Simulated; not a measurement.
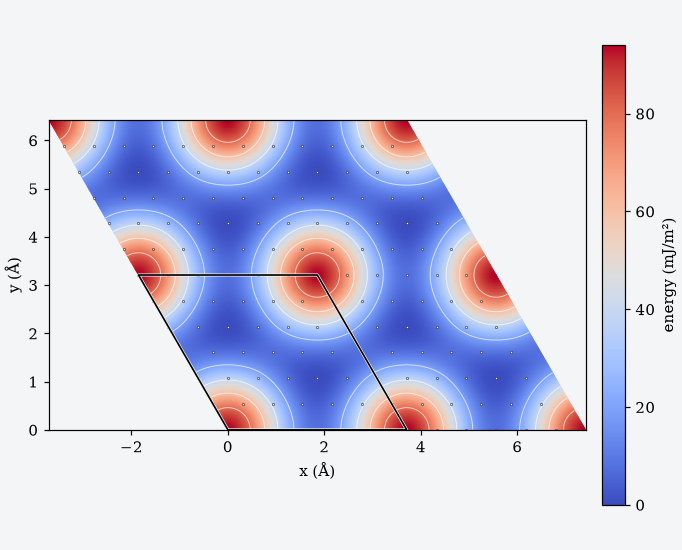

A bilayer of two PtSe₂ sheets (1T type), the upper one turned by 180 degrees about the normal (6 atoms in the cell). The upper layer of a bilayer is slid over the lower one; relaxed at each slide: nothing; the origin of the map has Se4 above Se3; the distance between the facing planes is held at 3.51 Å. Places are given modulo a cell vector. The map is drawn in real space over the plane of the slide. Grid: 6 × 6 points; 7 points were computed and 29 follow by symmetry. Energies: mJ/m², counted from the lowest grid point. At a held distance the lowest stacking need not be the one that binds best once the distance relaxes. Method: DFT PBE+D3(BJ), scalar-relativistic, plane waves, PAW. Settings: cutoff 420 eV, k-mesh 9×9×1, gaussian smearing 0.05 eV, no spin polarisation.

Drawn: a smooth colour map with a few white contour lines, dots at the grid points, the outline of one cell of the 2 × 2 shown. Between grid points the surface is interpolated.

The lowest grid point is at (2/6, 4/6) of the cell vectors; the map holds 2 wells of about this depth. The highest grid point, (0/6, 0/6) of the cell vectors, lies 94 mJ/m² above the lowest. On the interpolated surface the easiest way out of the lowest well to a well of about the same depth near (4/6, 2/6) of the cell vectors passes a barrier of about 7.7 mJ/m². Facing atoms of the upper layer at the lowest point: Se above Se of a deeper plane, the Pt behind them above Se; at the highest: Se above Se, the Pt behind them above Pt.

The upper layer is now not turned; all else is set up alike.

> What will the new map look like?

The lowest place stays at (2/6, 4/6) of the cell vectors. The span from the lowest to the highest grid point shrinks from 94 to 73 mJ/m². The easiest pass out of the lowest well goes from about 7.7 to about 6.9 mJ/m² on the interpolated surfaces. Higher wells of the new map: (4/6, 2/6) of the cell vectors, 1.7 mJ/m² up (that grid point lay 0 mJ/m² up before). In the new map: facing atoms of the upper layer at the lowest point: Se above Se of a deeper plane, the Pt behind them above Pt; at the highest: Se above Se, the Pt behind them above Se.

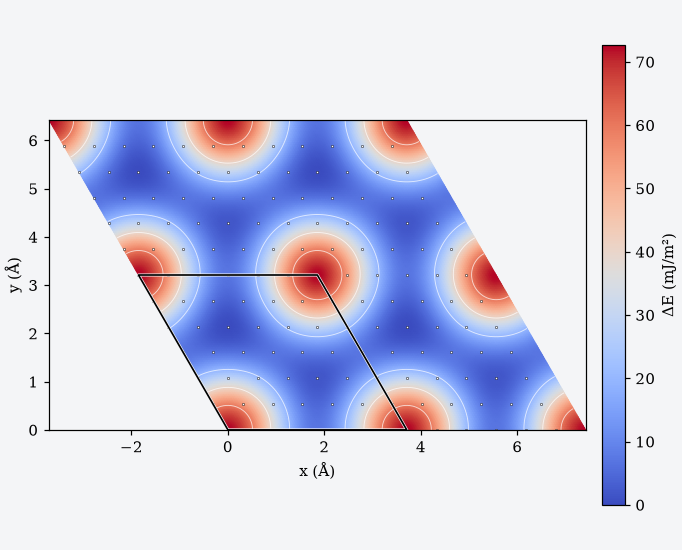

The map after the change, on a colour scale of its own. The picture shows a smooth colour map with a few white contour lines, dots at the grid points, the outline of one cell of the 2 × 2 shown. Between grid points the surface is interpolated.

PAW datasets: the set soft_1.

Cost: of two timed runs behind this (inputs of 6 atoms), the shorter needed 2.5 min of wall time and the longer 4.9 min, on 2 threads of Arm Neoverse V1 or Intel Xeon Platinum 8375C (Ice Lake). Launch command: `dft run input.yaml --threads 2 --pin off --max-ram 6144MiB --backend cpu --events-out ev --progress --plain --runs-dir out`. The hosts were shared with other jobs. The program was a development build.
